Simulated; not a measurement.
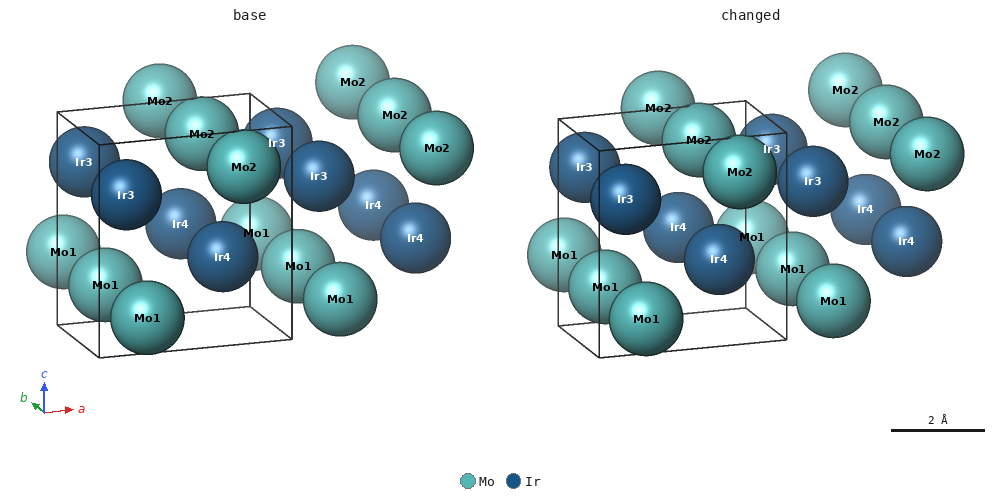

Left: a symmetric starting cell of MoIr. Right: the same structure after one change, at the same scale. A spheres-only model of the cell of the calculation, repeated 2 × 2 × 1 with one cell outlined, seen slightly off an axis.

Level of theory: DFT LDA, scalar-relativistic, plane waves, PAW. (plane-wave cutoff 420 eV; k-point mesh 10 × 16 × 10; occupations gaussian; smearing width 0.1 eV; no spin polarisation)

### Which change leads from the left to the right?

All lengths are scaled by −2.8 % (volume −8.2 %), the atoms keeping their fractional coordinates. No relaxation follows. The starting cell wasn't computed here and needn't be at equilibrium, so pressure and forces aren't due to the change alone.

### How do the computed properties respond?

The pressure is 24.8 GPa (not all of it need come from the change, since the unchanged cell can be under pressure at this level too). The principal stresses (compression positive) are 24.0 GPa along b and 25.2 GPa across it. The largest forces, 0.74 eV/Å, act on Ir3 and Ir4; on Ir3 it points along +c. Near-neighbour distances before and after: Ir–Mo 2.768 → 2.691 Å, Mo–Mo 2.752 → 2.675 Å, Ir–Ir 2.752 → 2.675 Å, Mo–Mo 2.735 → 2.658 Å. The space group stays Pmma (No. 51).

The LDA single point behind this (4 atoms in its input) took 13 s of wall time on one thread (processor not recorded). Launch command: `dft run input.yaml --threads 1 --pin off --max-ram 1331MiB --backend cpu --events-out ev --progress --plain --runs-dir out`. The program was a development build.
